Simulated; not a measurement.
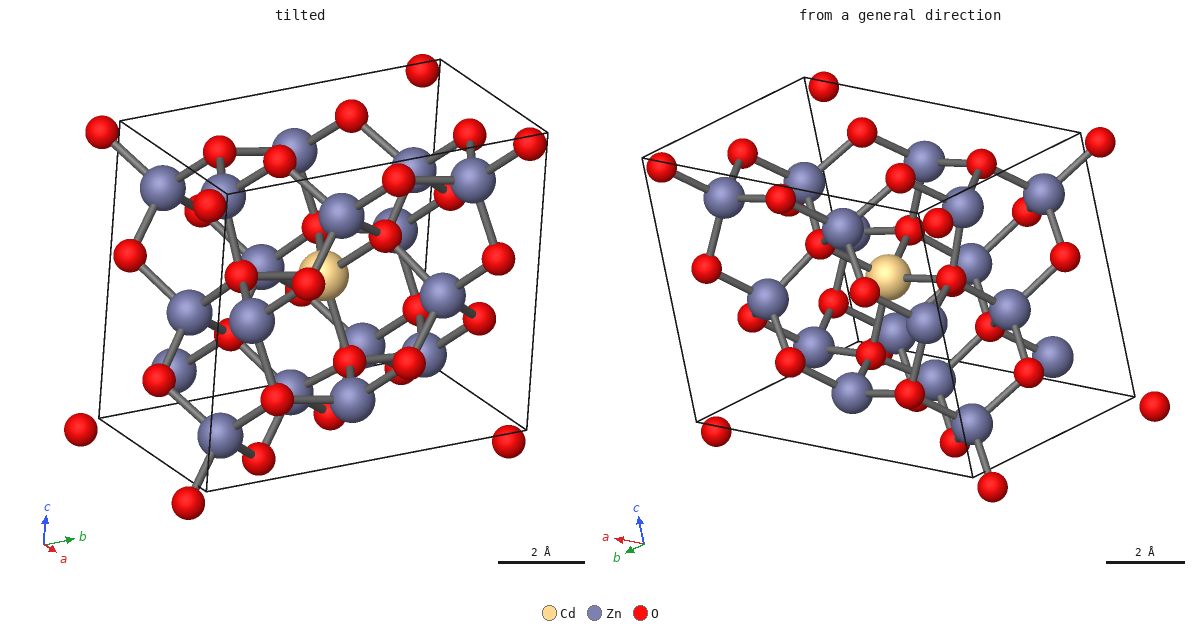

Shown here is a ball-and-stick view of the crystal, taken slightly off an axis and from a general direction. Thin lines show the supercell, with boundary atoms drawn in all their periodic places. The host is ZnO, in a cell of 36 sites, and the cell is neutral.

Q: Where does the cell differ from the host, and how?

A: Cadmium on a zinc site (a substitutional impurity). It is bonded to four O in a tetrahedral arrangement at about 2.1 Å.

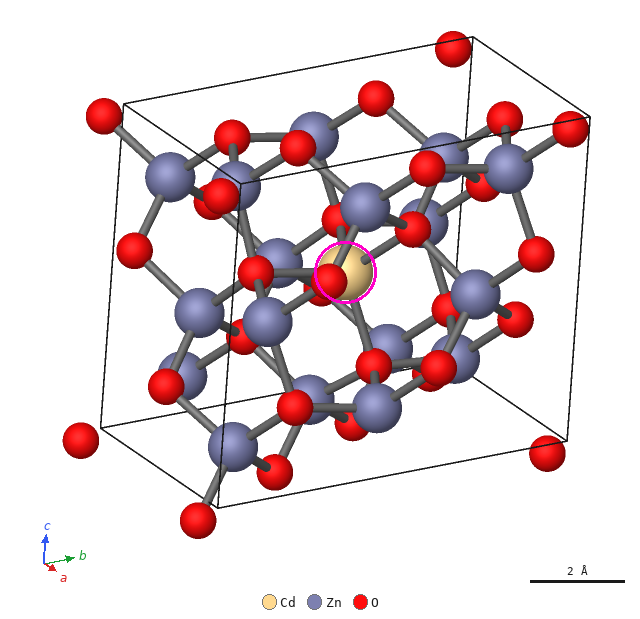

The same cell with a ring at the defect's site.

The atoms were relaxed in the host's cell with the program, DFT PBEsol, scalar-relativistic, plane waves, PAW.

The PBEsol relaxation behind this (36 atoms in its input) took 33 s of wall time on 8 threads of Arm Neoverse V1, with a peak memory of 1.2 GiB. The machine was shared, and the program was a development build.
